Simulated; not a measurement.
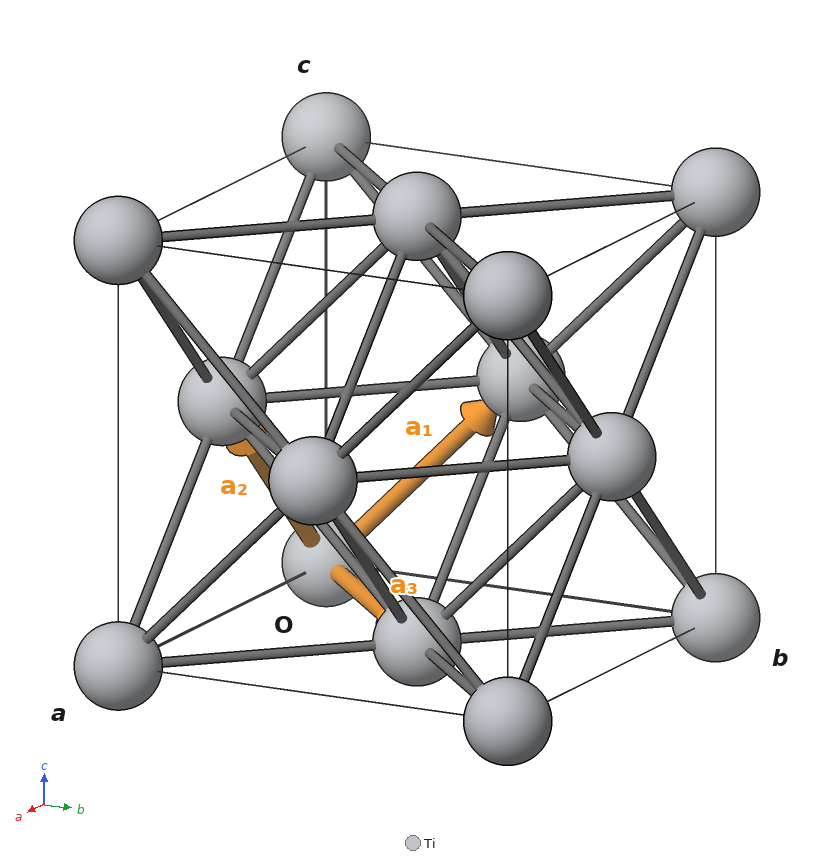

Crystal: Ti, the end point of a relaxation with DFT PBEsol, scalar-relativistic, plane waves, PAW. The conventional cell (thin) and a primitive cell (coloured, vectors a₁, a₂, a₃). Symmetry computed with spglib at a tolerance of 0.002 Å; standard conventional cell.

a = 4.056 Å, b = 4.056 Å, c = 4.056 Å, α = 90.00°, β = 90.00°, γ = 90.00°.

Question: What is the centring, and how are the primitive vectors built?

Answer: F, face-centred cubic, with lattice points at (0, 0, 0), (1/2, 1/2, 0), (1/2, 0, 1/2), (0, 1/2, 1/2). a₁ = 1/2 b + 1/2 c; a₂ = 1/2 a + 1/2 c; a₃ = 1/2 a + 1/2 b.

Question: Give the primitive cell's size and content.

Answer: Edges 2.868, 2.868, 2.868 Å; angles 60.00°, 60.00°, 60.00°; volume 16.68 Å³, 1/4 of the conventional cell; 1 of its 4 atoms.

Timing: the PBEsol cell relaxation behind this took 10 s (wall time) on one thread (processor not recorded). The program was a development build.
